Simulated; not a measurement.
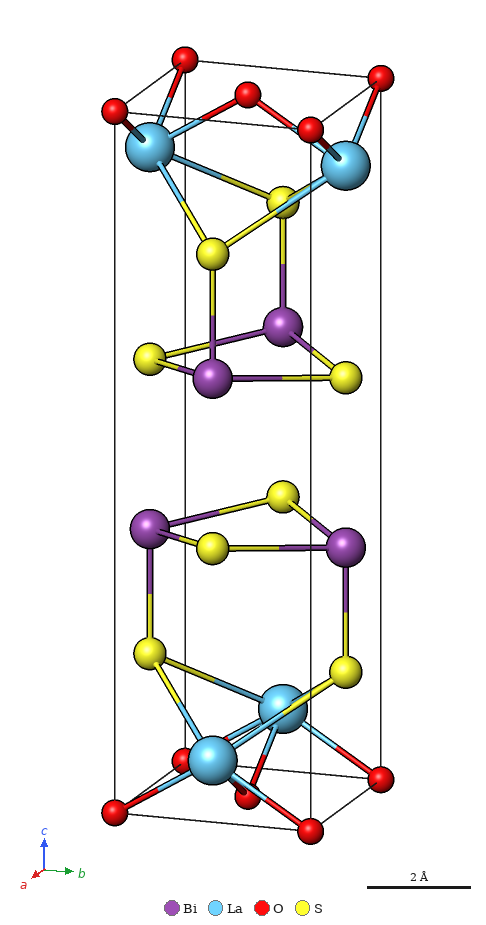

A ball-and-stick rendering, viewed slightly off an axis. The wireframe shows the conventional unit cell.

Cell dimensions are a = 4.069 Å, b = 4.069 Å, c = 14.220 Å, α = 90.00°, β = 90.00°, γ = 90.00°.

Bonds are drawn for Bi–S up to 3.29 Å, La–O up to 3.01 Å, La–S up to 4.06 Å (cut-off distances).

Count the atoms and give the formula.

Answer. LaBiS₂O. The cell holds 2 La, 2 Bi, 4 S, 2 O, counting shared atoms by their share.

Name the space group.

Answer. P4/nmm (No. 129), with Bi on 2c, La on 2c, O on 2a, S on 2c and S on 2c.

Does the bonding give isolated units, chains, sheets or a framework?

Answer. The bonds build LaBiS2O layers parallel to (001).

Provenance: a structure listed in the Materials Project. Earlier steps of the study may have refined or changed the cell and positions. It went into a calculation with the program.

Time and hardware: the PBEsol single point behind this (10 atoms in its input) took 2.2 s on 8 threads of Arm Neoverse V2, with a peak memory of 1 GiB. The host was shared with other jobs. The program was a development build.
